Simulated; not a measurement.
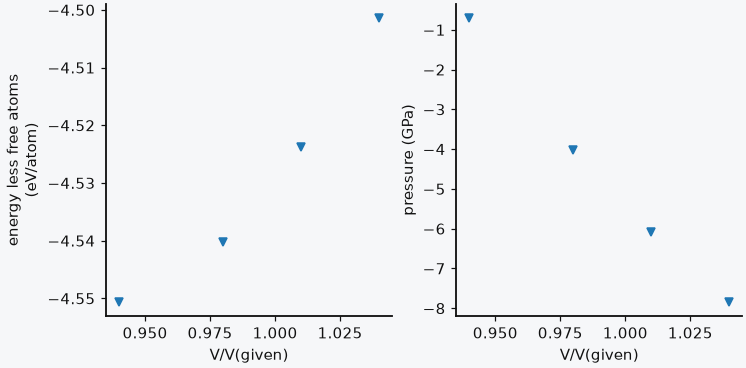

The picture above shows the energy less free atoms and pressure against V/V(given) for ScGa₃, space group Pm-3m (No. 221).

Cell as given: a = 4.095 Å, b = 4.095 Å, c = 4.095 Å, α = 90.00°, β = 90.00°, γ = 90.00°; 4 atoms.

Method: periodic Kohn-Sham DFT of a crystal at fixed atoms, scaled to the stated factor times the given cell; pressure positive in compression, energy less spherical unpolarised free atoms. Level: LDA.

method all-electron LAPW; relativity scalar; k mesh 9×9×9; occupations Fermi–Dirac; smearing width 0.05 eV; basis error target 1 (meV/atom); nucleus Gaussian.

V(given) is 17.17 Å³/atom.

### How does the energy less free atoms vary with V/V(given)?

It rises from −4.5506 eV/atom at V/V(given) 0.94 to −4.5014 eV/atom at 1.04.

### How does the pressure vary with V/V(given)?

It falls from −0.703 GPa at V/V(given) 0.94 to −7.840 GPa at 1.04.

Note: the volumes run don't bracket the minimum of the energy, so any equilibrium value is extrapolated.

Run times: 4 timed runs behind this (inputs of 4 atoms) took 30 to 35 s of wall time each, on one thread of Arm Neoverse V2. Launch command: `dft run input.yaml --threads 1 --pin off --max-ram 4096MiB --backend cpu --events-out ev --progress --plain --runs-dir out`. The hosts were shared, so the times are rough. The program was a development build.
